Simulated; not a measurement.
SbPt. A set of calculations on one system.

Space group P6_3/mmc; the calculation finds a residual pressure of about 10 GPa at this fixed cell.

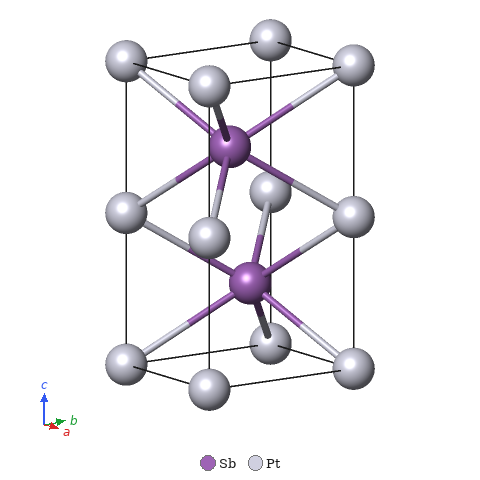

The conventional cell.

The calculation's input:

```
crystal:
  lattice:
    - [4.12, 0.0, 0.0]
    - [-2.06, 3.5680246636, 0.0]
    - [0.0, 0.0, 5.47]
  atoms:
    - { symbol: Sb, position: [0.3333333333, 0.6666666667, 0.25] }
    - { symbol: Sb, position: [0.6666666667, 0.3333333333, 0.75] }
    - { symbol: Pt, position: [0.0, 0.0, 0.0] }
    - { symbol: Pt, position: [0.0, 0.0, 0.5] }
basis:
  ecutwfc: 420
  fft_grid_basis: typed
kpoints:
  mp_grid: { grid: [9, 9, 6] }
hamiltonian:
  xc: pbe
  pseudopotentials: { kind: paw }
scf:
  occupations: { method: gaussian, width: 0.05 }
output:
  forces: true
  stress: true
  eigenvalues: true
  bader: true
  write_density: true
  volumetric_format: npy
  elf: true
```

Command:

```sh
dft run input.yaml --threads 1 --pin off --max-ram 2560MiB --backend cpu --events-out ev --progress --plain --runs-dir out
```

The picture shows the conventional cell (a = 4.12 Å, b = 4.12 Å, c = 5.47 Å, α = 90.00°, β = 90.00°, γ = 120.00°).

Theory: DFT PBE, scalar-relativistic, plane waves, PAW.

Core electrons are frozen (PAW), so the maps are meaningful between the atoms, not at the nuclei.

Part 1: Bonding charge

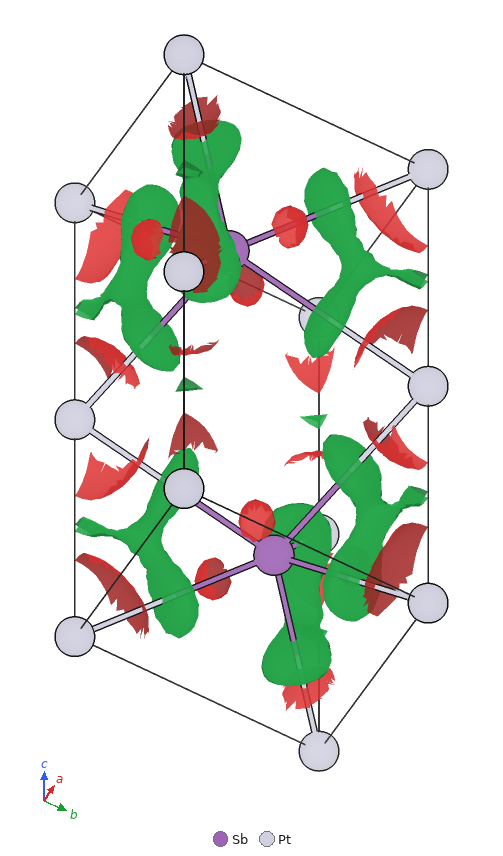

Density of the crystal less the sum of free-atom densities: green surfaces at +0.05 and red ones at −0.05 e/Å³, in the conventional cell seen at an oblique angle (the regions close to the nuclei are left out). Cores are masked to 0.9 Å (Sb) and 0.9 Å (Pt).

**Describe the bonding charge.**

Pt–Pt (2.73 Å): Δρ is +0.05 e/Å³ at the midpoint. Pt–Sb (2.74 Å): Δρ is +0.07 e/Å³ at the midpoint. Over the whole cell, outside the masked cores, the largest gain, 0.07 e/Å³, lies 1.4 Å from a platinum nucleus and 1.4 Å from an antimony one, and the largest loss lies at the edge of the masked core of Pt. In all about 0.26 e an atom is rearranged against the free atoms. Bader charges: Sb +0.73 and Pt −0.73 e.

Part 2: States by energy

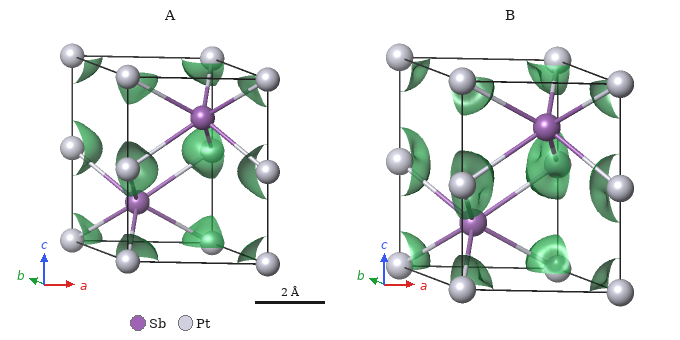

SbPt: densities of the states in two energy windows, as isosurfaces (each at a level of its own) in the conventional cell.

**The windows, about the Fermi level, are −5.3 to −2.6 eV and 0.0 to +1.2 eV. Which panel shows which?**

Panel A: −5.3 to −2.6 eV, the middle third of the occupied valence band, mainly Pt 5d (80 %) and Sb 5p (15 %).
Panel B: 0.0 to +1.2 eV, the empty states just over the Fermi level, mainly Sb 5p (50 %), Pt 5d (30 %) and Sb 5s (10 %).
The characters are Löwdin shares on a minimal set of atomic orbitals.

Part 3: Change of volume

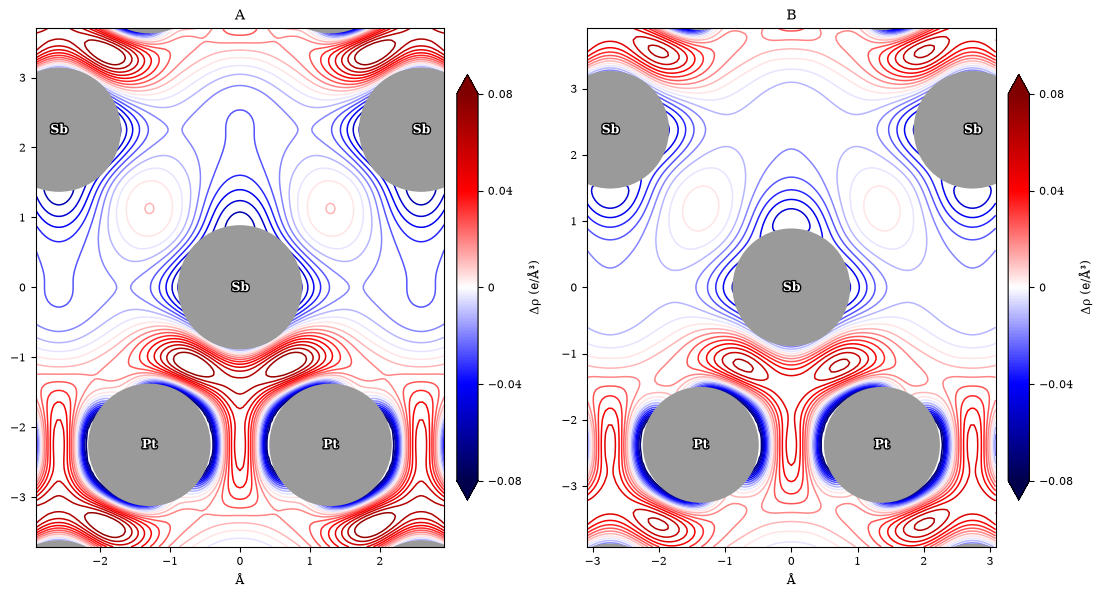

SbPt: deformation density on the (110) plane of the conventional cell at two volumes, with the same fractional coordinates and one colour scale. Grey discs cover the cores.

**How do the two volumes compare, and how does the bonding charge respond?**

B is the larger cell: A has 85 % of the volume of B.
- From B to A, Pt–Pt goes from 2.73 to 2.59 Å, and Δρ at its midpoint from +0.05 to +0.06 e/Å³.
- From B to A, Pt–Sb goes from 2.74 to 2.60 Å, and Δρ at its midpoint from +0.07 to +0.08 e/Å³.
- The pressure is 10 GPa in B and 50 GPa in A.
- Bader charges in B: Sb +0.73 and Pt −0.73 e; in A: Sb +0.85 and Pt −0.85 e.
- The rearranged charge is 0.26 e an atom in B and 0.27 e in A.

Part 4: Putting it together

Charge passes from Sb (Pauling electronegativity 2.05) to Pt (2.28), the direction that the scale predicts. The two pressures give a mean stiffness −ΔP/Δln V of about 251 GPa over this range, with the atoms held at their fractional positions.

Run times: 47 s (base cell), 13 s (state densities) and 55 s (scaled cell), on 1 thread of Arm Neoverse N1, on a shared host.
